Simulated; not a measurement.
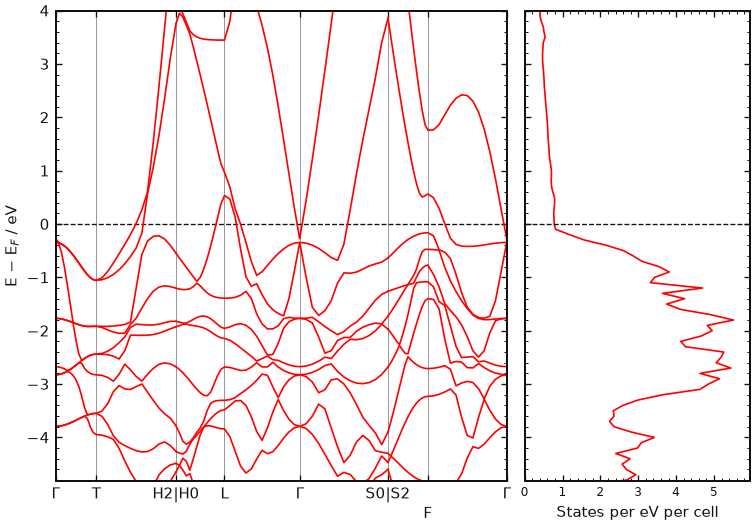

Band structure and density of states. Energies are counted from the Fermi level.

Q: Which system does the plot belong to?
A. Ti, space group Fm-3m, 1 atom in the cell; PBEsol
B. CuPt, space group R-3m, 2 atoms in the cell; PBEsol
C. In, space group I4/mmm (No. 139), 1 atom in the cell; PBE

A: B. A metal: 3 bands cross the Fermi level along this path. Bands cross the Fermi level on T–H2, H0–L, L–Γ, Γ–S0 and F–Γ, and not on Γ–T and S2–F. A rhombohedral lattice: the path Γ–T–H2|H0–L–Γ–S0|S2–F–Γ runs through the special points of its Brillouin zone.

Level of theory: DFT PBEsol, scalar-relativistic, plane waves, PAW, no spin polarisation, 18×18×18 k mesh, 420 eV cutoff.

Spin-orbit coupling is left out, which matters for Pt.

Timing: 3 timed runs behind this took 7.3 to 93 s of wall time each, on one thread of Arm Neoverse V1 or Arm Neoverse V2. The hosts were shared, and the program was a development build.
